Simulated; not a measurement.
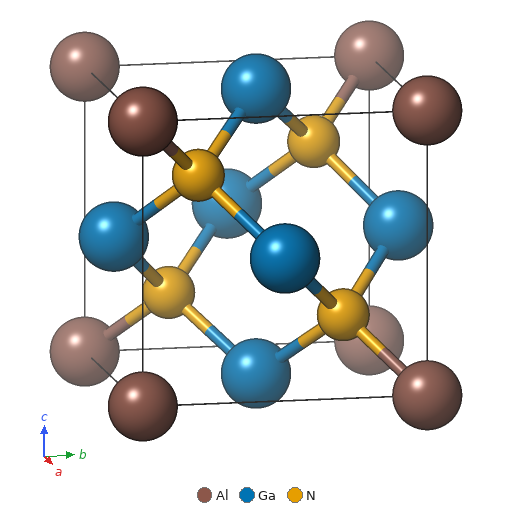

System: AlGa₃N₄, space group P-43m (No. 215). The picture shows the cell.

Starting cell:
```
CELL_PARAMETERS angstrom
4.42702 0.00000 0.00000
0.00000 4.42702 0.00000
0.00000 0.00000 4.42702
ATOMIC_POSITIONS crystal
Al 0.00000 0.00000 0.00000
Ga 0.50000 0.50000 0.00000
Ga 0.50000 0.00000 0.50000
Ga 0.00000 0.50000 0.50000
N 0.75481 0.75481 0.24519
N 0.75481 0.24519 0.75481
N 0.24519 0.75481 0.75481
N 0.24519 0.24519 0.24519
```

Input of one of the runs behind the figure:
```
crystal:
  lattice:
    - [4.426971204, 0.0, 0.0]
    - [0.0, 4.426971204, 0.0]
    - [0.0, 0.0, 4.426971204]
  atoms:
    - { symbol: Al, position: [0.0, 0.0, 0.0] }
    - { symbol: Ga, position: [0.5, 0.5, 0.0] }
    - { symbol: Ga, position: [0.5, 0.0, 0.5] }
    - { symbol: Ga, position: [0.0, 0.5, 0.5] }
    - { symbol: "N", position: [0.7548198299, 0.7548198299, 0.2451801701] }
    - { symbol: "N", position: [0.7548198299, 0.2451801701, 0.7548198299] }
    - { symbol: "N", position: [0.2451801701, 0.7548198299, 0.7548198299] }
    - { symbol: "N", position: [0.2451801701, 0.2451801701, 0.2451801701] }
basis:
  ecutwfc: 420
kpoints:
  mp_grid: { grid: [6, 6, 6] }
hamiltonian:
  xc: lda
scf:
  occupations: { method: fixed }
output:
  eigenvalues: true
phonons:
  method: dfpt
  dielectric: true
  rigid_motions: translations
  eigenvectors: true
```

Launched with:
```bash
dft run input.yaml --threads 2 --pin off --max-ram 6144MiB --backend cpu --events-out ev --progress --plain --runs-dir out
```

How it was computed, with an electronic-structure code: mode Grüneisen parameters, minus d ln(frequency) over d ln(volume), from cells at 0.98 and 1.02 times the rest volume with shape and atoms relaxed, modes matched by rank; plane waves with PAW datasets, Γ-centred k mesh. Level: LDA, no spin polarisation.

```tsv
setting	value
wave cutoff	420 eV
k mesh	6×6×6
occupations	fixed
phonon method	linear response
q mesh	1×1×1
```

Describe the result: the mode Grüneisen parameters against frequency.

They run from 0.05 to 1.59.

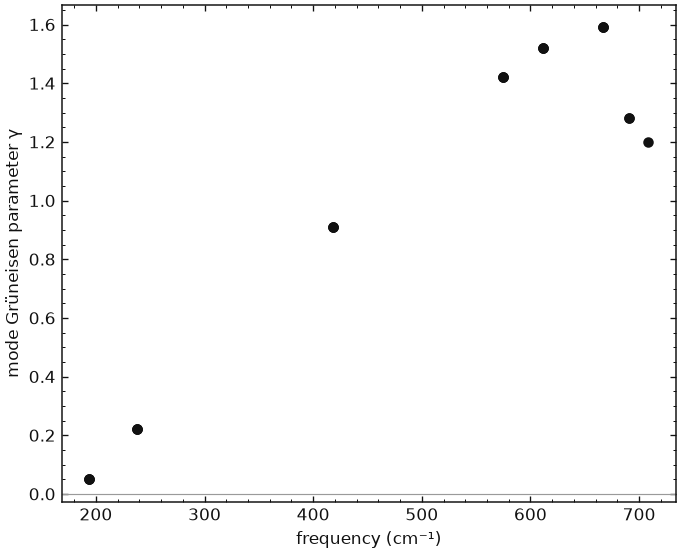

Note: response not fully shown to be converged on the k mesh.

Wall times: LDA relaxation (2 runs, 8 atoms), 8.2 to 8.3 s each; LDA cell relaxation (8 atoms), 53 s; LDA phonon run (3 runs), 2.7 to 4.8 min each. They ran on 2 threads of Arm Neoverse V2 or Intel Xeon at 2.5 GHz (Skylake/Cascade Lake). This isn't a like-for-like benchmark. The hosts were shared, so the times are rough. The program was a development build.
